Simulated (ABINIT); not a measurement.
**Geometry relaxation of Fe (part 3 of 3)**

The same run, continued: Fe (2 atoms in the cell); Kohn-Sham DFT of a periodic cell, LDA, JTH PAW LDA v2.0, spin-polarised (ABINIT 10.8.3); cutoff 707.5 eV, 7×7×4 k-mesh, fermi-dirac of 0.05 eV, collinear spins. The structure derives from a Materials Project entry.

Geometry of the input (Å; fractional positions):
```
2.4342  0.0000  0.0000
-1.2171  2.1080  0.0000
0.0000  0.0000  3.8419
Fe 0.6667  0.3333  0.7500
Fe 0.3333  0.6667  0.2500
```

Log, continued
```
---OUTPUT-----------------------------------------------------------------------

 Cartesian coordinates (xcart) [bohr]
  2.28368322423463E+00  1.31848512428558E+00  5.35732418850101E+00
 -4.69100822609179E-11  2.63697024859205E+00  1.78577472950034E+00
 Reduced coordinates (xred)
  6.66666666653755E-01  3.33333333328052E-01  7.50000000000000E-01
  3.33333333320422E-01  6.66666666661386E-01  2.50000000000000E-01
 Cartesian forces (fcart) [Ha/bohr]; max,rms= 3.74408E-28 2.39069E-28 (free atoms)
  1.76862000464283E-28  3.74408186443995E-28 -0.00000000000000E+00
 -1.76862000464283E-28 -3.74408186443995E-28 -0.00000000000000E+00
 Gradient of E wrt nuclear positions in reduced coordinates (gred)
 -8.07793566946316E-28 -1.07705808926175E-27 -0.00000000000000E+00
  8.07793566946316E-28  1.07705808926175E-27  0.00000000000000E+00
 Scale of Primitive Cell (acell) [bohr]
  4.56736644856308E+00  4.56736644862463E+00  7.14309891800134E+00
 Real space primitive translations (rprimd) [bohr]
  4.56736644856308E+00  0.00000000000000E+00  0.00000000000000E+00
 -2.28368322428154E+00  3.95545537291941E+00  0.00000000000000E+00
  0.00000000000000E+00  0.00000000000000E+00  7.14309891800134E+00
 Unitary Cell Volume (ucvol) [Bohr^3]=  1.29047326192183E+02
 Angles (23,13,12)= [degrees]
  9.00000000000000E+01  9.00000000000000E+01  1.19999999999554E+02
 Lengths [Bohr]
  4.56736644856308E+00  4.56736644862463E+00  7.14309891800134E+00
 Stress tensor in cartesian coordinates (strten) [Ha/bohr^3]
 -5.78341687346162E-07  0.00000000000000E+00  0.00000000000000E+00
  0.00000000000000E+00 -5.78345890026033E-07  0.00000000000000E+00
  0.00000000000000E+00  0.00000000000000E+00  1.36662231559059E-07
 Total energy (etotal) [Ha]= -2.49132877721976E+02

 Difference of energy with previous step (new-old):
           Absolute (Ha)=-3.47369E-06
           Relative     =-1.39431E-08

--- Iteration: ( 5/60) Internal Cycle: (1/1)
--------------------------------------------------------------------------------

---SELF-CONSISTENT-FIELD CONVERGENCE--------------------------------------------

--- !BeginCycle
iteration_state: {dtset: 1, itime: 5, icycle: 1, }
solver: {iscf: 17, nstep: 100, nline: 4, wfoptalg: 10, }
tolerances: {tolvrs: 1.00E-09, }
...

     iter   Etot(hartree)      deltaE(h)  residm     nres2   difmagsph maxmagsph
 ETOT  1  -249.13287776816    -2.491E+02 1.368E-06 5.592E-05 1.879E-01 1.879E-01
 ETOT  2  -249.13287779470    -2.654E-08 7.266E-08 5.458E-05 7.841E-05 1.879E-01
 ETOT  3  -249.13287772760     6.710E-08 1.031E-07 5.198E-06 7.247E-05 1.879E-01
 ETOT  4  -249.13287772348     4.121E-09 3.278E-08 1.098E-07 8.741E-06 1.879E-01
 ETOT  5  -249.13287772362    -1.383E-10 8.102E-08 4.121E-08 9.397E-06 1.879E-01
 ETOT  6  -249.13287772358     3.558E-11 2.005E-08 1.415E-09 3.594E-06 1.879E-01
 ETOT  7  -249.13287772359    -5.883E-12 5.132E-08 8.876E-10 1.001E-05 1.878E-01

 At SCF step    7       nres2   =  8.88E-10 < tolvrs=  1.00E-09 =>converged.

 Cartesian components of stress tensor (hartree/bohr^3)
  sigma(1 1)=  1.42505164E-08  sigma(3 2)=  0.00000000E+00
  sigma(2 2)=  1.42463139E-08  sigma(3 1)=  0.00000000E+00
  sigma(3 3)= -5.12843322E-08  sigma(2 1)=  0.00000000E+00

--- !ResultsGS
iteration_state: {dtset: 1, itime: 5, icycle: 1, }
comment   : Summary of ground state results
lattice_vectors:
- [  4.5674779,   0.0000000,   0.0000000, ]
- [ -2.2837390,   3.9555519,   0.0000000, ]
- [  0.0000000,   0.0000000,   7.1429654, ]
lattice_lengths: [   4.56748,    4.56748,    7.14297, ]
lattice_angles: [ 90.000,  90.000, 120.000, ] # degrees, (23, 13, 12)
lattice_volume:   1.2905121E+02
convergence: {deltae: -5.883E-12, res2:  8.876E-10, residm:  5.132E-08, diffor: null, }
etotal    :  -2.49132878E+02
entropy   :   0.00000000E+00
fermie    :   4.20996217E-01
cartesian_stress_tensor: # hartree/bohr^3
- [  1.42505164E-08,   0.00000000E+00,   0.00000000E+00, ]
- [  0.00000000E+00,   1.42463139E-08,   0.00000000E+00, ]
- [  0.00000000E+00,   0.00000000E+00,  -5.12843322E-08, ]
pressure_GPa:   2.2348E-04
xred      :
- [  6.6667E-01,   3.3333E-01,   7.5000E-01, Fe]
- [  3.3333E-01,   6.6667E-01,   2.5000E-01, Fe]
cartesian_forces: # hartree/bohr
- [ -1.17905123E-28,  -2.04217664E-28,  -0.00000000E+00, ]
- [  1.17905123E-28,   2.04217664E-28,  -0.00000000E+00, ]
force_length_stats: {min:   2.35810246E-28, max:   2.35810246E-28, mean:   2.35810246E-28, }
...

 Integrated electronic and magnetization densities in atomic spheres:
 ------------------------------------------------------------------------------------------------------------
 Radius=ratsph(iatom), smearing ratsm=  0.0000. Diff(up-dn)=approximate z local magnetic moment.
    Atom    Radius    up_density   dn_density  Total(up+dn)  Diff(up-dn)
    1 Fe   2.11532     7.437079     7.249233     14.686312     0.187846
    2 Fe   2.11532     7.437079     7.249233     14.686312     0.187846
 ------------------------------------------------------------------------------------------------------------
  Sum:                14.874158    14.498467     29.372624     0.375691
 Total magnetization (from the atomic spheres):                0.375691
 Total magnetization (exact up - dn):                          0.380212

---OUTPUT-----------------------------------------------------------------------

 Cartesian coordinates (xcart) [bohr]
  2.28373895241088E+00  1.31851729896314E+00  5.35722404880820E+00
 -4.69112992505277E-11  2.63703459794718E+00  1.78574134960273E+00
 Reduced coordinates (xred)
  6.66666666653755E-01  3.33333333328052E-01  7.50000000000000E-01
  3.33333333320422E-01  6.66666666661386E-01  2.50000000000000E-01
 Cartesian forces (fcart) [Ha/bohr]; max,rms= 2.04218E-28 1.36145E-28 (free atoms)
 -1.17905123098965E-28 -2.04217663676401E-28 -0.00000000000000E+00
  1.17905123098965E-28  2.04217663676401E-28 -0.00000000000000E+00
 Gradient of E wrt nuclear positions in reduced coordinates (gred)
  5.38529044630877E-28  5.38529044630877E-28  0.00000000000000E+00
 -5.38529044630877E-28 -5.38529044630877E-28 -0.00000000000000E+00
 Scale of Primitive Cell (acell) [bohr]
  4.56747790491559E+00  4.56747790497714E+00  7.14296539841094E+00
 Real space primitive translations (rprimd) [bohr]
  4.56747790491559E+00  0.00000000000000E+00  0.00000000000000E+00
 -2.28373895245779E+00  3.95555189695210E+00  0.00000000000000E+00
  0.00000000000000E+00  0.00000000000000E+00  7.14296539841094E+00
 Unitary Cell Volume (ucvol) [Bohr^3]=  1.29051212206646E+02
 Angles (23,13,12)= [degrees]
  9.00000000000000E+01  9.00000000000000E+01  1.19999999999554E+02
 Lengths [Bohr]
  4.56747790491559E+00  4.56747790497714E+00  7.14296539841094E+00
 Stress tensor in cartesian coordinates (strten) [Ha/bohr^3]
  1.42505164058004E-08  0.00000000000000E+00  0.00000000000000E+00
  0.00000000000000E+00  1.42463139063409E-08  0.00000000000000E+00
  0.00000000000000E+00  0.00000000000000E+00 -5.12843321559542E-08
 Total energy (etotal) [Ha]= -2.49132877723587E+02

 Difference of energy with previous step (new-old):
           Absolute (Ha)=-1.61094E-09
           Relative     =-6.46620E-12

 At Broyd/MD step   5, gradients are converged :
  max grad (force/stress) = 5.1284E-06 < tolmxf= 5.0000E-05 ha/bohr (free atoms)

================================================================================

 ----iterations are completed or convergence reached----

 Mean square residual over all n,k,spin=   72.872E-12; max=  51.325E-09
 reduced coordinates (array xred) for    2 atoms
       0.666666666654      0.333333333328      0.750000000000
       0.333333333320      0.666666666661      0.250000000000
 rms dE/dt=  4.3971E-28; max dE/dt=  5.3853E-28; dE/dt below (all hartree)
    1       0.000000000000      0.000000000000      0.000000000000
    2      -0.000000000000     -0.000000000000      0.000000000000

 cartesian coordinates (angstrom) at end:
    1      1.20850260844747     0.69772930631933     2.83492087840756
    2     -0.00000000002482     1.39545861264971     0.94497362613585

 cartesian forces (hartree/bohr) at end:
    1     -0.00000000000000    -0.00000000000000    -0.00000000000000
    2      0.00000000000000     0.00000000000000    -0.00000000000000
 frms,max,avg= 1.3614511E-28 2.0421766E-28   0.000E+00  0.000E+00  0.000E+00 h/b

 cartesian forces (eV/Angstrom) at end:
    1     -0.00000000000000    -0.00000000000000    -0.00000000000000
    2      0.00000000000000     0.00000000000000    -0.00000000000000
 frms,max,avg= 7.0008630E-27 1.0501294E-26   0.000E+00  0.000E+00  0.000E+00 e/A
 length scales=  4.567477904916  4.567477904977  7.142965398411 bohr
              =  2.417005216945  2.417005216977  3.779894504543 angstroms
 Fermi (or HOMO) energy (hartree) =   0.42100   Average Vxc (hartree)=  -0.51116
 Magnetization (Bohr magneton)=  3.80211596E-01
 Total spin up =  1.61901058E+01   Total spin down =  1.58098942E+01
 Eigenvalues (hartree) for nkpt=  24  k points, SPIN UP:
 kpt#   1, nband= 22, wtk=  0.00510, kpt=  0.0000  0.0000  0.0000 (reduced coord)
  -2.76582   -2.75887   -1.54689   -1.52079   -1.52079   -1.51609   -1.51609   -1.51589
   0.07819    0.22175    0.35052    0.35052    0.35806    0.37018    0.37018    0.38146
   0.38146    0.44364    0.44698    0.44698    0.77094    1.23009
      occupation numbers for kpt#   1
   1.00000    1.00000    1.00000    1.00000    1.00000    1.00000    1.00000    1.00000
   1.00000    1.00000    1.00000    1.00000    1.00000    1.00000    1.00000    1.00000
   1.00000    0.00000    0.00000    0.00000    0.00000    0.00000
 prteigrs : prtvol=0 or 1, do not print more k-points.

 Eigenvalues (hartree) for nkpt=  24  k points, SPIN DOWN:
 kpt#   1, nband= 22, wtk=  0.00510, kpt=  0.0000  0.0000  0.0000 (reduced coord)
  -2.75807   -2.75108   -1.54006   -1.51295   -1.51295   -1.50886   -1.50822   -1.50822
   0.07991    0.22649    0.35725    0.35725    0.36497    0.37718    0.37718    0.38727
   0.38727    0.44514    0.45323    0.45323    0.77620    1.23119
      occupation numbers for kpt#   1
   1.00000    1.00000    1.00000    1.00000    1.00000    1.00000    1.00000    1.00000
   1.00000    1.00000    1.00000    1.00000    1.00000    1.00000    1.00000    1.00000
   1.00000    0.00000    0.00000    0.00000    0.00000    0.00000
 prteigrs : prtvol=0 or 1, do not print more k-points.

--- !EnergyTerms
iteration_state     : {dtset: 1, itime: 5, icycle: 1, }
comment             : Components of total free energy in Hartree
kinetic             :  2.49198812335203E+01
hartree             :  4.15748866704366E+01
xc                  : -7.00508901158763E+00
Ewald energy        : -1.84289939997845E+02
psp_core            :  1.50908909202801E+01
local_psp           : -1.16770648231097E+02
PAW spherical_terms : -2.26518817345648E+01
internal            : -2.49131900150857E+02
'-kT*entropy'       : -9.77940715123742E-04
total_energy        : -2.49132878091573E+02
total_energy_eV     : -6.77925097232268E+03
...

--- !EnergyTermsDC
iteration_state     : {dtset: 1, itime: 5, icycle: 1, }
comment             : '"Double-counting" decomposition of free energy'
band_energy         : -2.41969584003616E+01
Ewald energy        : -1.84289939997845E+02
psp_core            :  1.50908909202801E+01
xc_dc               : -3.94105111142976E+01
PAW spherical_terms : -1.63253811906483E+01
internal            : -2.49131899782872E+02
'-kT*entropy'       : -9.77940715123742E-04
total_energy_dc     : -2.49132877723587E+02
total_energy_dc_eV  : -6.77925096230929E+03
...

--- !EnergyTermsWithPAWCore
iteration_state     : {dtset: 1, itime: 5, icycle: 1, }
comment             : 'Components of total free energy, including PAW core contributions'
Total energy        : -2.54113676805323E+03
Total energy DC     : -2.54113676768525E+03
Total energy (eV)   : -6.91478540993604E+04
Total energy DC (eV): -6.91478540893470E+04
...

 Cartesian components of stress tensor (hartree/bohr^3)
  sigma(1 1)=  1.42505164E-08  sigma(3 2)=  0.00000000E+00
  sigma(2 2)=  1.42463139E-08  sigma(3 1)=  0.00000000E+00
  sigma(3 3)= -5.12843322E-08  sigma(2 1)=  0.00000000E+00

-Cartesian components of stress tensor (GPa)         [Pressure=  2.2348E-04 GPa]
- sigma(1 1)=  4.19264668E-04  sigma(3 2)=  0.00000000E+00
- sigma(2 2)=  4.19141026E-04  sigma(3 1)=  0.00000000E+00
- sigma(3 3)= -1.50883714E-03  sigma(2 1)=  0.00000000E+00

== END DATASET(S) ==============================================================
================================================================================

 -outvars: echo values of variables after computation  --------
            acell      4.5674779049E+00  4.5674779050E+00  7.1429653984E+00 Bohr
           etotal     -2.4913287772E+02
            fcart     -1.1790512310E-28 -2.0421766368E-28 -0.0000000000E+00
                       1.1790512310E-28  2.0421766368E-28 -0.0000000000E+00
            rprim      1.0000000000E+00  0.0000000000E+00  0.0000000000E+00
                      -4.9999999999E-01  8.6602540379E-01  0.0000000000E+00
                       0.0000000000E+00  0.0000000000E+00  1.0000000000E+00
           strten      1.4250516406E-08  1.4246313906E-08 -5.1284332156E-08
                       0.0000000000E+00  0.0000000000E+00  0.0000000000E+00
           xangst      1.2085026084E+00  6.9772930632E-01  2.8349208784E+00
                      -2.4824390480E-11  1.3954586126E+00  9.4497362614E-01
             xred      6.6666666665E-01  3.3333333333E-01  7.5000000000E-01
                       3.3333333332E-01  6.6666666666E-01  2.5000000000E-01
 Calculation completed.
```

Trajectory as extended XYZ (Å, eV, eV/Å), 5 frames, from step=0 to step=4
```
2
Lattice="2.4342 0.0000 0.0000 -1.2171 2.1080 0.0000 0.0000 0.0000 3.8419" Properties=species:S:1:pos:R:3:forces:R:3 step=0 energy=-6779.23033
Fe    1.2171    0.7027    2.8815    0.0000   0.0000   0.0000
Fe    0.0000    1.4054    0.9605    0.0000   0.0000   0.0000
2
Lattice="2.4132 0.0000 0.0000 -1.2066 2.0899 0.0000 0.0000 0.0000 3.7912" Properties=species:S:1:pos:R:3:forces:R:3 step=1 energy=-6779.25055
Fe    1.2066    0.6966    2.8434    0.0000   0.0000   0.0000
Fe    0.0000    1.3933    0.9478    0.0000   0.0000   0.0000
2
Lattice="2.4149 0.0000 0.0000 -1.2075 2.0914 0.0000 0.0000 0.0000 3.7848" Properties=species:S:1:pos:R:3:forces:R:3 step=2 energy=-6779.25087
Fe    1.2075    0.6971    2.8386    0.0000   0.0000   0.0000
Fe    0.0000    1.3942    0.9462    0.0000   0.0000   0.0000
2
Lattice="2.4169 0.0000 0.0000 -1.2085 2.0931 0.0000 0.0000 0.0000 3.7800" Properties=species:S:1:pos:R:3:forces:R:3 step=3 energy=-6779.25096
Fe    1.2085    0.6977    2.8350    0.0000   0.0000   0.0000
Fe    0.0000    1.3954    0.9450    0.0000   0.0000   0.0000
2
Lattice="2.4170 0.0000 0.0000 -1.2085 2.0932 0.0000 0.0000 0.0000 3.7799" Properties=species:S:1:pos:R:3:forces:R:3 step=4 energy=-6779.25096
Fe    1.2085    0.6977    2.8349    0.0000   0.0000   0.0000
Fe    0.0000    1.3955    0.9450    0.0000   0.0000   0.0000
```

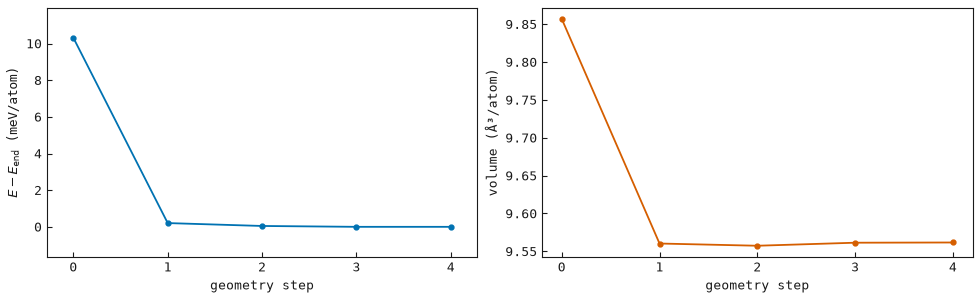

Progress of the relaxation, step by step (steps are counted from 0).

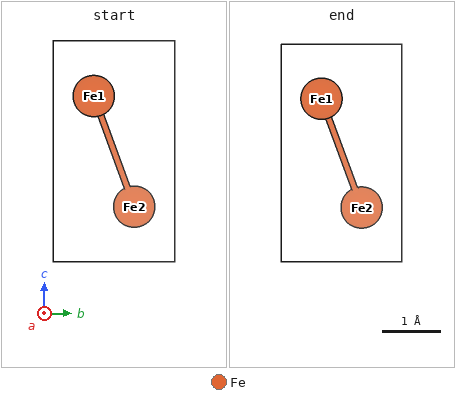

Before (left) and after (right) the relaxation, at one scale (ball-and-stick view of the cell of the calculation, along the a axis). No atom moves by more than 0.005 Å relative to the cell. The volume changes by −3.0 %, with a = b 2.434 → 2.417 Å (−0.7 %), c 3.842 → 3.780 Å (−1.6 %). Distances before and after: Fe1–Fe2 2.380 → 2.349 Å, Fe1–Fe1 2.434 → 2.417 Å. The space group stays P6_3/mmc (No. 194). The energy falls by 10.3 meV per atom in 4 geometry steps. All forces vanish by symmetry, so only the cell relaxes. (Atoms are counted from 1 in the order of the input.)

The command was `abinit run.abi > log 2>&1`.
